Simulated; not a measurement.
# AlCu₃: single-point calculation

System: AlCu₃ (P6₃/mmc, 8 atoms in the cell).
Method: DFT LDA, scalar-relativistic, plane waves, PAW, no spin polarisation.

The structure derives from a Materials Project entry. Figures and captions count atoms from 1; the log counts them from 0 in places.

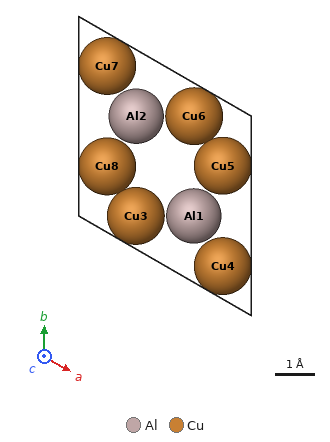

**Figure 1.** The structure as given in the input (spheres-only view of the cell of the calculation, along the c axis; atoms are numbered from 1 in the order of the input). An atom can appear more than once, as a periodic image.

The input:
```yaml
crystal:
  lattice:
    - [5.137917364, 0.0, 0.0]
    - [-2.568958682, 4.4495669597, 0.0]
    - [0.0, 0.0, 4.20614006]
  atoms:
    - { symbol: Al, position: [0.66666667, 0.33333333, 0.25] }
    - { symbol: Al, position: [0.33333333, 0.66666667, 0.75] }
    - { symbol: Cu, position: [0.33106471, 0.16553236, 0.75] }
    - { symbol: Cu, position: [0.83446764, 0.16553236, 0.75] }
    - { symbol: Cu, position: [0.83446764, 0.66893529, 0.75] }
    - { symbol: Cu, position: [0.66893529, 0.83446764, 0.25] }
    - { symbol: Cu, position: [0.16553236, 0.83446764, 0.25] }
    - { symbol: Cu, position: [0.16553236, 0.33106471, 0.25] }
basis:
  ecutwfc: 420
kpoints:
  mp_grid: { grid: [6, 6, 4] }
hamiltonian:
  xc: lda
scf:
  occupations: { method: gaussian, width: 0.1 }
output:
  forces: true
  stress: true
  eigenvalues: true
```

Machine: 2 threads of Intel Xeon @ 2.50GHz (Skylake/Cascade Lake), 192 GiB of memory available, shared host.

Command:
```bash
dft run input.yaml --threads 2 --pin off --max-ram 6144MiB --backend cpu --events-out ev --progress --plain --runs-dir out
```

Log:
```
Engine: dft, x86_64-unknown-linux-gnu
Pseudopotentials: kind: paw
Pseudopotential: Al, paw, valence charge 3, recommended cutoff 420 eV (normal), Al.paw
Pseudopotential: Cu, paw, valence charge 19, recommended cutoff 420 eV (normal), Cu.paw
Functional definition: SPW92
  exchange = slater_x
  correlation = pw_c
Crystal: 8 atoms, lattice volume = 96.159 Å³
Basis set: ecut = 420 eV, 1881 PW (Γ)
Bands: 72, of which v1, the nominal top of the filled ones, is band 60 counted from 1 (59 counted from 0)
Symmetry: 24 space group operations
Space group: P63/mmc (ITA 194), of the structure as read, at distance tolerance 4.6e-5 Å
k-points: 21 of 144
Non-local potential: Al, projectors of the file, l = 0: 2, l = 1: 2, l = 2: 1
Non-local potential: Cu, projectors of the file, l = 0: 3, l = 1: 2, l = 2: 3, l = 3: 1
PAW form: soft (Blöchl's): semilocal exchange-correlation on the pseudo side does not see the compensation charge
PAW frozen core: Al, regenerated for the run's functional, and the local potential with it (the file was generated under x = pbe(κ = 0.804, μ = 0.2195149727645171), c = pbe(β = 0.06672455060314922))
PAW frozen core: Cu, regenerated for the run's functional, and the local potential with it (the file was generated under x = pbe(κ = 0.804, μ = 0.2195149727645171), c = pbe(β = 0.06672455060314922))
PAW one-centre angular grid: Al, 110 points (default); XC on 64 Gauss nodes
PAW one-centre angular grid: Cu, 590 points (default); XC on 64 Gauss nodes
Initial density: superposition of atomic densities (neutral atoms: chi_scale 0, normalization atom), corrected by the library's trained network
Initial wavefunctions: pseudopotential atomic-orbital guess
Functional: x = slater, c = lda
SCF iter   1: F=—  HF=-40361.634052 eV  |F-HF|=—  |Δ(HF+E_count)|=         —  Δρ=1.52e-2  dr2=8.85e-2  ethr=1.77e-3  ⟨swp⟩=5.3  Hψ=5459  notcnv=0  defer=21
preconditioner: auto → Kerker (q_TF=auto, 2.831 Å⁻¹)  [metal: Δε(μ)=0.058 eV  Ē_g=8.841 eV  σ=0.100 eV  W_gap=0.30  n_scr=32 (ndim 8)  ℏωp=32.1 eV  f_vac=0.000  D(μ)=5.53/eV (n_scr^D=58)]
SCF iter   2: F=—  HF=-40361.608006 eV  |F-HF|=—  |Δ(HF+E_count)|=   2.60e-2  Δρ=2.41e-3  dr2=6.52e-3  ethr=7.37e-5  ⟨swp⟩=2.0  Hψ=2613  notcnv=0  defer=106
SCF iter   3: F=—  HF=-40361.606562 eV  |F-HF|=—  |Δ(HF+E_count)|=   1.44e-3  Δρ=2.06e-3  dr2=2.94e-3  ethr=5.43e-6  ⟨swp⟩=2.8  Hψ=2323  notcnv=0  defer=106
SCF iter   4: F=—  HF=-40361.605789 eV  |F-HF|=—  |Δ(HF+E_count)|=   7.72e-4  Δρ=3.77e-4  dr2=2.45e-4  ethr=2.45e-6  ⟨swp⟩=2.0  Hψ=1824  notcnv=0  defer=106
SCF iter   5: F=—  HF=-40361.605720 eV  |F-HF|=—  |Δ(HF+E_count)|=   6.99e-5  Δρ=6.88e-5  dr2=6.09e-6  ethr=2.04e-7  ⟨swp⟩=2.0  Hψ=2127  notcnv=0  defer=106
SCF iter   6: F=—  HF=-40361.605724 eV  |F-HF|=—  |Δ(HF+E_count)|=   4.75e-6  Δρ=3.18e-5  dr2=1.02e-6  ethr=5.08e-9  ⟨swp⟩=2.0  Hψ=2183  notcnv=0  defer=106
SCF iter   7: F=—  HF=-40361.605724 eV  |F-HF|=—  |Δ(HF+E_count)|=   1.30e-7  Δρ=1.06e-5  dr2=1.50e-7  ethr=8.52e-10  ⟨swp⟩=2.4  Hψ=2695  notcnv=0  defer=106
SCF iter   8: F=-40361.605724 eV  HF=-40361.605724 eV  |F-HF|=8.25e-9  |Δ(HF+E_count)|=   2.05e-8  Δρ=2.64e-6  dr2=9.02e-9  ethr=8.33e-11  ⟨swp⟩=8.4  Hψ=5941  notcnv=0
SCF 1 converged in 8 iterations: F = -40361.605724 eV  dr2 = 9.02e-9
  greatest PAW one-centre occupation: 1.000 electrons in one spin orbital (limit 2), on the Cu atom at site 7 (counted from 0), in its partial waves of l = 0
```

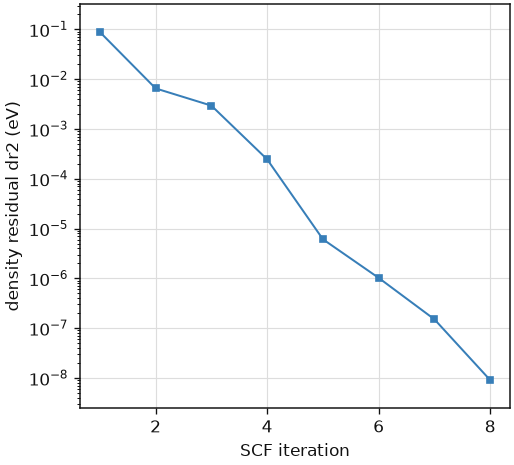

**Figure 2.** Convergence of the self-consistent field: density residual dr2 against the SCF iteration. The residual falls at every step.

```
SCF converged after 8 iterations
Free energy (F): -40361.605724 eV
Harris-Foulkes:  -40361.605724 eV  (|F-HF|=8.25e-9)
Internal energy: -40361.579300 eV  (E = F + TS)
E sigma→0 (E₀):  -40361.592512 eV
Entropy (-TS):   -0.026424 eV (-3.303 meV/atom)
Fermi energy:    15.158080 eV
--- Per-component energies (eV) ---
  E_band       = -2327.338040
  E_kinetic    = 1854.950088
  E_local      = -27994.740219  (includes V_loc(G=0)·N_el)
  E_nonlocal   = 2376.790285
  E_hartree    = 12450.281395
  E_xc         = -618.762226
  E_vxc        = -759.151707  (∫ρ·V_xc dr)
  E_paw        = -10438.041067  (= ΣΔE_a)
  E_vpaw       = -2705.741237  (= ΣTr[D̂ρ^β])
  E_aug_tail   = 0.001206  (compensation charges beyond the density's cutoff)
  E_ewald      = -17994.868155
  E_core_change = 2.809394  (= ΣΔE_core)
  E_smearing   = -0.026424  (= −TS)
  E_closure    = -0.000000  (closes the sum)
  Σ components = -40361.605724   (vs F -40361.605724, Δ=0.00e0)
--- Forces (eV/Å), atoms counted from 1 ---
  atom   1  Al     0.00000000    -0.00000000     0.00000000
  atom   2  Al    -0.00000000     0.00000000     0.00000000
  atom   3  Cu    -0.03026808    -0.01747529     0.00000000
  atom   4  Cu     0.03026808    -0.01747529     0.00000000
  atom   5  Cu     0.00000000     0.03495057     0.00000000
  atom   6  Cu     0.03026808     0.01747529     0.00000000
  atom   7  Cu    -0.03026808     0.01747529     0.00000000
  atom   8  Cu     0.00000000    -0.03495057     0.00000000
  max |Σ_I F_I| component: 4.16e-17 eV/Å
--- Stress (GPa, compression-positive) ---
       -5.365876       0.000000       0.000000
        0.000000      -5.365876       0.000000
        0.000000       0.000000      -7.101808
  P = ⅓ Tr σ = -5.9445 GPa (-59.445 kbar)
--- Band table (eV; the first three rows and the last of 21) ---
  k-point 0: bands = ["-97.2182", "-97.2093", "-97.2093", "-97.2093", "-97.2049", "-97.2049", "-55.0698", "-55.0698", "-55.0670", "-55.0603", "-55.0603", "-55.0476", "-55.0420", "-55.0420", "-55.0329", "-55.0234", "-55.0181", "-55.0075", "-55.0075", "-54.9967", "-54.9607", "-54.9607", "-54.9573", "-54.9573", "4.4117", "8.7985", "9.9372", "9.9372", "9.9910", "10.1033", "10.1329", "10.4162", "10.4162", "10.7672", "10.7672", "10.8591", "10.8591", "11.3839", "11.4130", "11.4348", "11.5327", "11.5327", "11.6632", "11.6632", "12.1035", "12.1035", "12.1921", "12.1921", "12.3802", "12.3802", "12.4092", "12.4092", "12.5510", "12.8837", "12.8958", "12.9780", "13.3405", "13.8127", "13.8127", "14.3406", "15.0767", "15.0767", "16.6080", "19.8548", "20.6900", "20.6900", "20.8935", "20.8935", "21.8316", "22.3156", "22.3156", "22.9806"]
  k-point 1: bands = ["-97.2169", "-97.2106", "-97.2087", "-97.2087", "-97.2055", "-97.2055", "-55.0745", "-55.0745", "-55.0661", "-55.0661", "-55.0593", "-55.0440", "-55.0343", "-55.0308", "-55.0308", "-55.0270", "-55.0178", "-55.0081", "-55.0081", "-55.0035", "-54.9603", "-54.9603", "-54.9578", "-54.9578", "4.9511", "8.3205", "9.5151", "9.8629", "10.0367", "10.0367", "10.3834", "10.3834", "10.5114", "10.7201", "10.7201", "10.9428", "10.9458", "10.9458", "11.4636", "11.6174", "11.7208", "11.7208", "11.9560", "12.0359", "12.0359", "12.0530", "12.0530", "12.1591", "12.1591", "12.4111", "12.4111", "12.6067", "12.6067", "12.6332", "12.9104", "12.9666", "13.5004", "13.5004", "13.5892", "14.4370", "14.8427", "14.8427", "18.3893", "18.5832", "18.5832", "18.8641", "18.8641", "19.2756", "19.7990", "24.9794", "24.9794", "25.5173"]
  k-point 2: bands = ["-97.2138", "-97.2138", "-97.2071", "-97.2071", "-97.2071", "-97.2071", "-55.0744", "-55.0744", "-55.0744", "-55.0744", "-55.0430", "-55.0430", "-55.0355", "-55.0355", "-55.0153", "-55.0153", "-55.0153", "-55.0153", "-55.0145", "-55.0145", "-54.9591", "-54.9591", "-54.9591", "-54.9591", "6.4747", "6.4747", "9.4450", "9.4450", "10.1923", "10.1923", "10.1923", "10.1923", "10.9108", "10.9108", "10.9369", "10.9369", "10.9369", "10.9369", "11.5467", "11.5467", "11.9766", "11.9766", "11.9766", "11.9766", "12.0936", "12.0936", "12.2970", "12.2970", "12.2970", "12.2970", "12.5636", "12.5636", "12.5636", "12.5636", "12.9388", "12.9388", "13.8416", "13.8416", "13.8416", "13.8416", "14.2794", "14.2794", "17.6759", "17.6759", "17.6759", "17.6759", "17.8470", "17.8470", "24.4858", "24.4858", "27.5438", "27.5438"]
  k-point 20: bands = ["-97.2107", "-97.2107", "-97.2101", "-97.2101", "-97.2071", "-97.2071", "-55.0719", "-55.0719", "-55.0633", "-55.0633", "-55.0491", "-55.0491", "-55.0334", "-55.0334", "-55.0184", "-55.0184", "-55.0130", "-55.0130", "-54.9899", "-54.9899", "-54.9898", "-54.9898", "-54.9620", "-54.9620", "8.1904", "8.1904", "8.5838", "8.5838", "9.2127", "9.2127", "10.5770", "10.5770", "10.8801", "10.8801", "10.9648", "10.9648", "10.9835", "10.9835", "11.1131", "11.1131", "11.4279", "11.4279", "11.6978", "11.6978", "11.7416", "11.7416", "12.0266", "12.0266", "12.0918", "12.0918", "12.4203", "12.4203", "12.5162", "12.5162", "12.6956", "12.6956", "12.7815", "12.7815", "13.0164", "13.0164", "17.0267", "17.0267", "18.3716", "18.3716", "19.5700", "19.5700", "23.8848", "23.8848", "24.2924", "24.2924", "24.7964", "24.7964"]
```

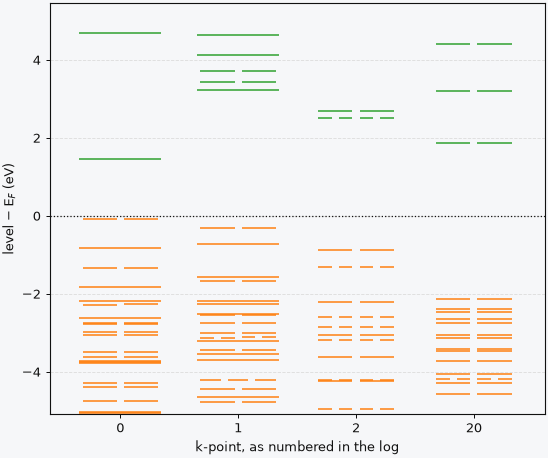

**Figure 3.** Kohn–Sham levels near the Fermi level (dotted) at the few k-points that the log prints; levels within 0.02 eV of each other stand side by side. The system is metallic on the full mesh.

Summary:

```tsv
quantity	value
outcome	converged
space group (tolerance 0.01 Å)	P6₃/mmc (194)
electrons treated	120
free energy	−40361.6057 eV
Fermi energy	15.158 eV
gap on the k-point mesh	none (metallic)
pressure	−5.94 GPa
largest force (length of the vector)	0.035 eV/Å
wall time	8.2 s (CPU time 16 s)
peak memory	0.5 GiB
```

Remarks:

The cell is under a tension of 5.9 GPa at this level, so it is not at its volume of zero pressure.
